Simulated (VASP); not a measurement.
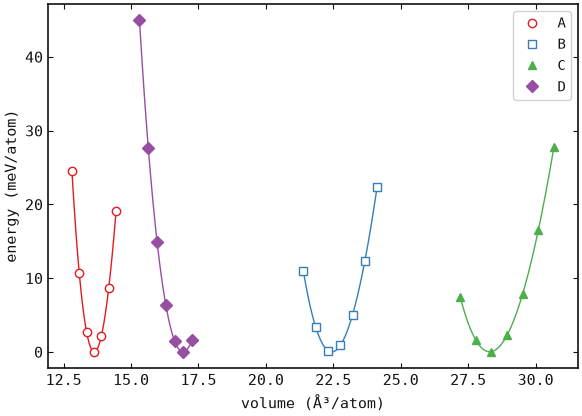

The picture above shows the energy against volume, with one curve for each compound, for BAs, BeSe, CdSe and ZnSe (all in space group F-43m (No. 216)). The labels are replaced by letters.

How it was computed, with VASP 6.6.1: plane-wave DFT, no spin polarisation; energies at scaled volumes of the given cell, shape and fractions fixed, counted from the fit's minimum, third-order Birch-Murnaghan fit. Level: PBEsol.

occupations Fermi–Dirac; smearing width 0.05 eV; potentials VASP PAW PBE potentials, recommended; wave cutoff 520 eV.

> Which letter stands for which compound?

A: BAs; B: ZnSe; C: CdSe; D: BeSe.

Time and hardware: 29 timed runs behind this (inputs of 2 atoms) took 9.3 s to 3.9 min of wall time each (median 17 s), on one MPI rank of various AMD EPYC and Intel Xeon processors. The hosts were shared with other jobs.
